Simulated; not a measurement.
Input file:

```
crystal:
  lattice:
    - [5.707086311, 0.0, 0.0]
    - [-2.8535431555, 4.9424817269, 0.0]
    - [0.0, 0.0, 34.2605578988]
  atoms:
    - { symbol: Al, position: [0.1666666667, 0.3333333333, 0.1167523311] }
    - { symbol: Al, position: [0.1666666667, 0.8333333333, 0.1167523311] }
    - { symbol: Al, position: [0.6666666667, 0.3333333333, 0.1167523311] }
    - { symbol: Al, position: [0.6666666667, 0.8333333333, 0.1167523311] }
    - { symbol: Al, position: [0.0, 0.0, 0.1852090285] }
    - { symbol: Al, position: [0.0, 0.5, 0.1852090285] }
    - { symbol: Al, position: [0.5, 0.0, 0.1852090285] }
    - { symbol: Al, position: [0.5, 0.5, 0.1852090285] }
    - { symbol: Al, position: [0.3333333333, 0.1666666667, 0.2536657259] }
    - { symbol: Al, position: [0.3333333333, 0.6666666667, 0.2536657259] }
    - { symbol: Al, position: [0.8333333333, 0.1666666667, 0.2536657259] }
    - { symbol: Al, position: [0.8333333333, 0.6666666667, 0.2536657259] }
    - { symbol: Al, position: [0.0, 0.0, 0.3221224232] }
    - { symbol: Al, position: [0.0, 0.5, 0.3221224232] }
    - { symbol: Al, position: [0.5, 0.0, 0.3221224232] }
    - { symbol: Al, position: [0.5, 0.5, 0.3221224232] }
    - { symbol: Al, position: [0.1666666667, 0.3333333333, 0.3899858447] }
    - { symbol: Al, position: [0.1666666667, 0.8333333333, 0.3899858447] }
    - { symbol: Al, position: [0.6666666667, 0.3333333333, 0.3899858447] }
    - { symbol: Al, position: [0.6666666667, 0.8333333333, 0.3899858447] }
    - { symbol: Al, position: [0.0, 0.0, 0.4578168596] }
    - { symbol: Al, position: [0.0, 0.5, 0.4578168596] }
    - { symbol: Al, position: [0.5, 0.0, 0.4578168596] }
    - { symbol: Al, position: [0.5, 0.5, 0.4578168596] }
    - { symbol: Al, position: [0.3333333333, 0.1666666667, 0.526832505] }
    - { symbol: Al, position: [0.3333333333, 0.6666666667, 0.526832505] }
    - { symbol: Al, position: [0.8333333333, 0.1666666667, 0.526832505] }
    - { symbol: Al, position: [0.8333333333, 0.6666666667, 0.526832505] }
    - { symbol: Al, position: [0.0, 0.0, 0.5950901744] }
    - { symbol: Al, position: [0.0, 0.5, 0.5950901744] }
    - { symbol: Al, position: [0.5, 0.0, 0.5950901744] }
    - { symbol: Al, position: [0.5, 0.5, 0.5950901744] }
    - { symbol: Al, position: [0.1666666667, 0.3333333333, 0.664337048] }
    - { symbol: Al, position: [0.1666666667, 0.8333333333, 0.664337048] }
    - { symbol: Al, position: [0.6666666667, 0.3333333333, 0.664337048] }
    - { symbol: Al, position: [0.6666666667, 0.8333333333, 0.664337048] }
basis:
  ecutwfc: 420
kpoints:
  mp_grid: { grid: [6, 6, 1] }
hamiltonian:
  xc: pbe
  pseudopotentials: { kind: paw, paw: { folder: soft_1 } }
scf:
  occupations: { method: gaussian, width: 0.1 }
output:
  forces: true
  eigenvalues: true
  write_density: true
  write_potential: true
  elf: true
  volumetric_format: npy
efield:
  axis: 3
  dipole_correction: true
  ramp_width: 0.04
```

Command:

```sh
dft run input.yaml --threads 4 --pin off --max-ram 12288MiB --backend cpu --events-out ev --progress --plain --runs-dir out
```

PAW files of the earlier set (soft_1).

All numbers below come from DFT PBE, scalar-relativistic, plane waves, PAW.

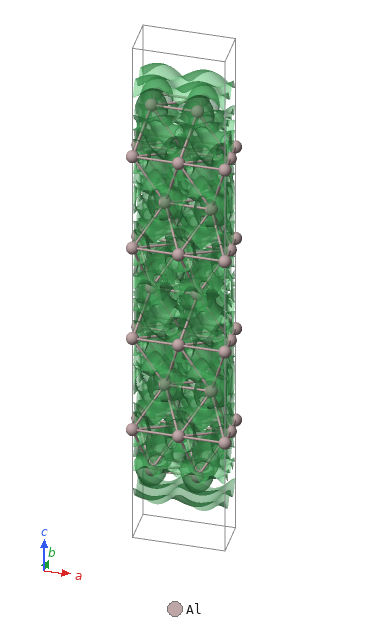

Al (slab). Isosurface of the ELF at 0.55 (green), seen at an oblique angle. Core shells and regions of very low density are left out. Sticks mark near contacts.

Question: Describe the localisation domains.

Answer: The surface consists of sheets that run through the cell in two directions, counted in one cell of 36 atoms. Counts are for one cell; the picture repeats the cell along the surface. There are no localised bonds or lone pairs at this value.

Values along some short contacts:
Al–Al (2.85 Å): the ELF peaks at about 0.65 between the atoms.

Question: Does the calculation make it a metal, or give it a gap?

Answer: It is metallic or semimetallic at this level of theory: no gap opens.

A run of the PBE single point behind this (36 atoms in its input) needed 28 s of wall time on 4 threads of Arm Neoverse V1, with a peak memory of 2 GiB. The host was shared, so the time is rough. The program was a development build.
